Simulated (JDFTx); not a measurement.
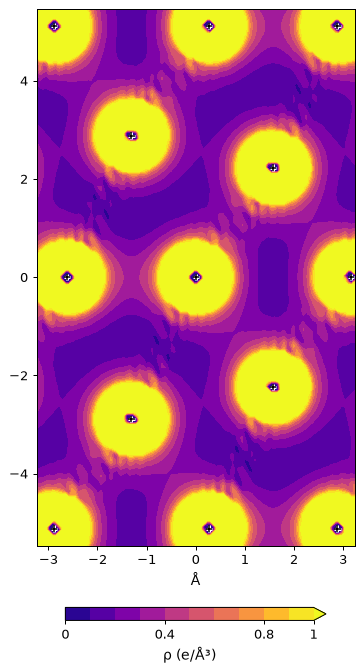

The valence electron density on a plane through atoms (crosses mark nuclei in the plane).

Level of theory: Kohn-Sham DFT of a periodic cell, PBEsol, PseudoDojo-SR-PBEsol-0.4.1-standard (JDFTx 1.7.0 (patched build)).

Candidates:
A. GaN, a = 4.45 Å, b = 4.45 Å, c = 4.45 Å, α = 90.00°, β = 90.00°, γ = 90.00°. Space group F-43m; a cell that goes back to a database of computed crystals (as listed there, or changed since), not necessarily the ambient phase; computed pressure about 7 GPa in this cell.
B. Pd, a = 3.84 Å, b = 3.84 Å, c = 3.84 Å, α = 90.00°, β = 90.00°, γ = 90.00°. Space group Fm-3m; computed pressure about 6 GPa in this cell.
C. Ge, a = 5.26 Å, b = 5.77 Å, c = 10.23 Å, α = 90.00°, β = 90.00°, γ = 90.00°. Space group Fmmm; a cell that goes back to a database of computed crystals (as listed there, or changed since), not necessarily the ambient phase; computed pressure about −3 GPa in this cell.

**Which candidate gave the map?**

Candidate C: Ge on the (100) plane of the conventional cell, which holds Ge. Ge–Ge (2.61 Å): ρ at the midpoint is about 0.37 e/Å³. Ge–Ge (2.73 Å): the density is about 0.31 e/Å³ at the midpoint.

Wall-clock times: PBEsol equation of state (2 runs), 15 to 24 s each; PBEsol single point (4 atoms), 11 min. They ran on one thread of various AMD EPYC and Intel Xeon processors. Launch command of the longest: `jdftx -c 1 -i Ge.in -o Ge.out`. This isn't a like-for-like benchmark. The hosts were shared, so the times are rough.
